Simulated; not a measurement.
The structure in question:

```cif
data_structure
_symmetry_space_group_name_H-M 'P 1'
_symmetry_Int_Tables_number 1
_cell_length_a 11.0427
_cell_length_b 6.3755
_cell_length_c 8.3316
_cell_angle_alpha 90.000
_cell_angle_beta 116.219
_cell_angle_gamma 90.000
_cell_volume 526.22
loop_
_atom_site_label
_atom_site_type_symbol
_atom_site_fract_x
_atom_site_fract_y
_atom_site_fract_z
_atom_site_occupancy
W1 W 0.49783 0.00000 0.98447 1
W2 W 0.25312 0.24319 0.01016 1
W3 W 0.00231 0.00000 0.00090 1
W4 W 0.25312 0.75681 0.01016 1
S1 S 0.90644 0.00000 0.21480 1
S2 S 0.14651 0.74178 0.20885 1
S3 S 0.89446 0.50000 0.24925 1
S4 S 0.14651 0.25822 0.20885 1
S5 S 0.26534 0.50000 0.79724 1
S6 S 0.51808 0.25614 0.78855 1
S7 S 0.26329 0.00000 0.79298 1
S8 S 0.51808 0.74386 0.78855 1
H1 H 0.32862 0.00000 0.36593 1
W5 W 0.99783 0.50000 0.98447 1
W6 W 0.75312 0.74319 0.01016 1
W7 W 0.50231 0.50000 0.00090 1
W8 W 0.75312 0.25681 0.01016 1
S9 S 0.40644 0.50000 0.21480 1
S10 S 0.64651 0.24178 0.20885 1
S11 S 0.39446 0.00000 0.24925 1
S12 S 0.64651 0.75822 0.20885 1
S13 S 0.76534 0.00000 0.79724 1
S14 S 0.01808 0.75614 0.78855 1
S15 S 0.76329 0.50000 0.79298 1
S16 S 0.01808 0.24386 0.78855 1
H2 H 0.82862 0.50000 0.36593 1
```

Work out the structure from the coordinates.

The solid is HW4S8. Space group Cm (No. 8), lattice base-centred monoclinic. Cell content 2 H, 8 W, 16 S; Z = 2. The neighbours of W are six S in a distorted trigonal prismatic arrangement at 2.37 to 2.90 Å. The neighbours of H is one S at 1.45 Å. Some metal-metal contacts may not be counted. Counting contacts within bonding distance, the coordination numbers are S 3 to 4 (mean 3.1). Some metal-metal contacts may not be counted. The contacts within bonding distance build HW4S8 layers parallel to (001).

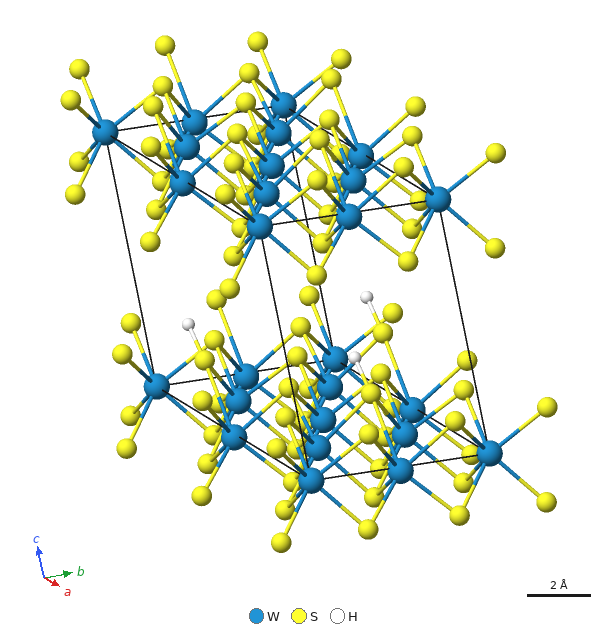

The crystal in a ball-and-stick representation, seen slightly off an axis. The wireframe shows the conventional unit cell. Some atoms of the next cells are drawn as well. Colours: hydrogen white, tungsten blue, sulfur yellow.

The structure was taken from a structure listed in the Materials Project, repeated into a supercell with a point defect put in. Later steps of the study changed the cell or its atoms. It was run through an electronic-structure code as a DFT input.

Cost: a run of the PBE path search behind this (13 atoms in its input) took 2.9 min on 4 threads of Intel Xeon Platinum 8175M (Skylake/Cascade Lake), with a peak memory of 1.5 GiB. Command: `dft run input.yaml --threads 4 --pin off --max-ram 8192MiB --backend cpu --events-out ev --progress --plain --runs-dir out`. The host was shared with other jobs. The program was a development build.
